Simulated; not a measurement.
Input of the run:

```yaml
crystal:
  lattice:
    - [1.4021288975, 0.8095194964, 6.9742947559]
    - [-1.4021288975, 0.8095194964, 6.9742947559]
    - [0.0, -1.6190389928, 6.9742947559]
  atoms:
    - { symbol: Ni, position: [0.0, 0.0, 0.0], spin: 1.0 }
    - { symbol: O, position: [0.378789, 0.378789, 0.378789] }
    - { symbol: O, position: [0.621211, 0.621211, 0.621211] }
hamiltonian:
  xc: pbesol
  pseudopotentials: { kind: paw }
magnetization:
  spin_polarized: true
kpoints:
  mp_grid: { grid: [11, 11, 11] }
  band_path:
    path:
      - [[0.0, 0.0, 0.0], [0.5, 0.0, 0.0], [0.5, 0.175648454, -0.175648454]]
      - [[0.824351546, 0.5, 0.175648454], [0.5, 0.5, 0.5], [0.0, 0.0, 0.0], [0.337824227, 0.0, -0.337824227]]
      - [[0.662175773, 0.337824227, 0.0], [0.5, 0.5, 0.0], [0.662175773, 0.662175773, 0.175648454], [0.5, 0.5, 0.5]]
      - [[0.5, 0.0, 0.0], [0.824351546, 0.337824227, 0.337824227]]
    npoints: 14
scf:
  occupations: { method: fermi_dirac, width: 0.05 }
  n_extra_bands: 7
output:
  forces: true
  stress: true
  eigenvalues: true
  fatbands: false
```

System: NiO$_{2}$, space group R-3m, 3 atoms in the primitive cell.

Level of theory: PBEsol, built-in PAW, collinear spin, ferromagnetic start that ends with little or no moment, no spin-orbit coupling, 11×11×11 k mesh, 420 eV cutoff.

What does the calculation give for the electronic structure? The path is Γ–L–B1|B–Z–Γ–X|Q–F–P1–Z|L–P.

The bands leave a gap. The gap along this path is 1.25 eV and indirect, from the valence-band top between B and Z to the conduction-band bottom between P1 and Z; the smallest direct gap is 1.45 eV, between P1 and Z. At Z the top valence band lies only 0.09 eV lower. The top valence band spans 0.9 eV and the lowest conduction band 1.1 eV. The direct gaps are 2.59 eV at P, 2.45 eV at Z and 2.61 eV at L. Within the window shown, the tallest peak of the filled states lies 1.2 eV under the valence-band top, at about 5 states per eV and cell.

The PAW data sets were made with another functional. LDA, GGA and most meta-GGA functionals understate gaps. The cell is at −4 GPa in this functional. The cell comes from a database of computed structures, and whether it is the stable form of this composition wasn't checked. In reduced coordinates of the cell that was run, L is (0.5, 0, 0), B1 is (0.5, 0.176, −0.176), B is (0.824, 0.5, 0.176), Z is (0.5, 0.5, 0.5), X is (0.338, 0, −0.338), Q is (0.662, 0.338, 0), F is (0.5, 0.5, 0), P1 is (0.662, 0.662, 0.176) and P is (0.824, 0.338, 0.338).

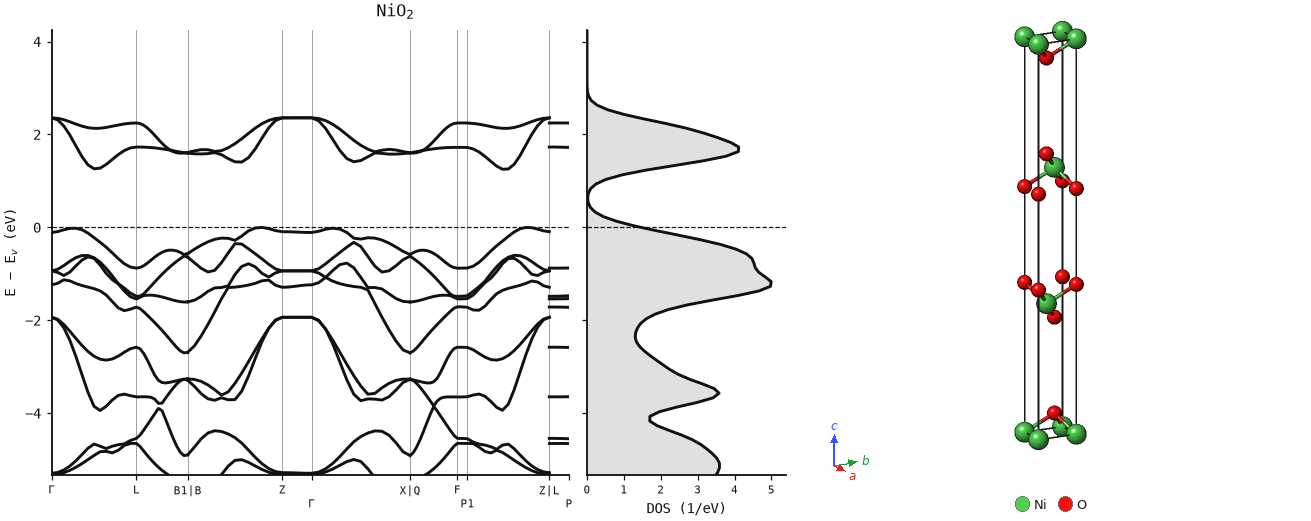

Band structure and density of states, beside the structure. Energies are counted from the top of the valence band. The DOS curve is built from the levels of the k mesh with Gaussians 0.55 eV wide, which also blur the band edges; ripples of that width can come from the mesh.

Timing: a run of the PBEsol band structure behind this (3 atoms in its input) took 29 s of wall time on one thread of Intel Xeon at 2.3 GHz. Launch command: `dft run input.yaml --threads 1 --pin off --max-ram 3584MiB --backend cpu --events-out ev --progress --plain --runs-dir out`. The host was shared, and the program was a development build.
